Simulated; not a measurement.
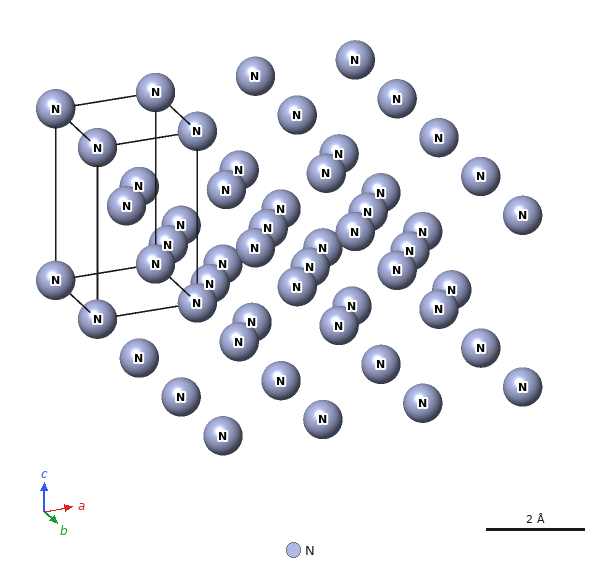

The starting point is a symmetric starting cell of N (made from another compound by putting N in place of Sb). A ball-and-stick model of the conventional cell (2 times the calculation's cell), repeated 3 × 4 × 1 with one cell outlined, seen from a free direction. Lengths and directions refer to the drawn axes.

The calculation used DFT PBE, scalar-relativistic, plane waves, PAW. (plane-wave cutoff 420 eV; k-point mesh 24 × 24 × 24; occupations gaussian; smearing width 0.1 eV; no spin polarisation)

The variant: All lengths are scaled by +4.6 % (volume +14.6 %), the atoms keeping their fractional coordinates. No relaxation follows. The starting cell wasn't computed here and needn't be at equilibrium, so the pressure needn't be due to the change alone.

### What is the effect?

The space group stays I4/mmm (No. 139). The pressure is −31.1 GPa (not all of it need come from the change, since the unchanged cell can be under pressure at this level too). The principal stresses (compression positive) are −16.7 GPa along c and −38.3 GPa across it. All forces vanish by symmetry.

Drawn alike, the variant:

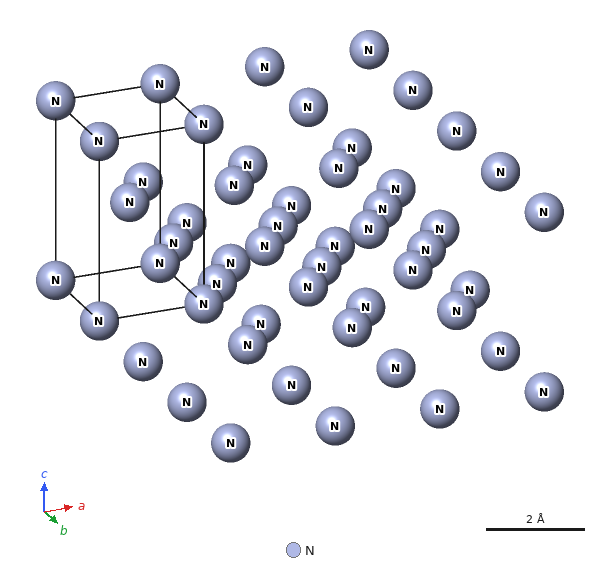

Cost: the PBE single point behind this took 15 s (wall time) on one thread (processor not recorded). Launch command: `dft run input.yaml --threads 1 --pin off --max-ram 1331MiB --backend cpu --events-out ev --progress --plain --runs-dir out`. The program was a development build.
